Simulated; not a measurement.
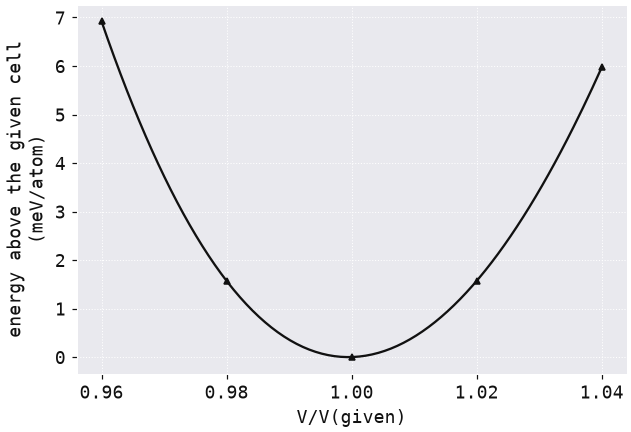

**Figure.** Energy above the given cell against V/V(given) for SrThF₆, space group P-6m2 (No. 187).

V(given) is 14.07 Å³/atom.

The energy above the given cell is 6.92 meV/atom at V/V(given) 0.96 and 5.97 meV/atom at 1.04; the lowest computed point is at V/V(given) 1.00 (0.00 meV/atom), and no other minimum shows among the points. The bulk modulus is 91.7 GPa. The bulk modulus pressure slope is 6.35. The gap on the k mesh is 5.07 eV.

Computed with an electronic-structure code: plane-wave density functional theory, PAW datasets, Gaussian smearing 0.05 eV: equation of state, the given zero-pressure cell scaled in volume with shape and atoms relaxed (as far as symmetry leaves them free). Level: rPW86-PBE with rVV10, no spin polarisation. The state reached is without moments.

exact exchange fraction 0; fraction rule fixed; exchange screening 0 1/Å; wave cutoff 420 eV; k mesh 6×6×4.

Cell as given: a = 4.180 Å, b = 4.180 Å, c = 7.436 Å, α = 90.00°, β = 90.00°, γ = 120.00°; 8 atoms.

Caveats: no spin-orbit coupling, which matters for these elements.

Cost: 5 of the runs behind this (inputs of 8 atoms) took 5.3 to 6.5 s of wall time each (median 5.8 s), on 8 threads of Arm Neoverse V2. Launch command: `dft run input.yaml --threads 8 --pin off --max-ram 12288MiB --backend cpu --events-out ev --progress --plain --runs-dir out`. The hosts were shared, so the times are rough. The program was a development build.
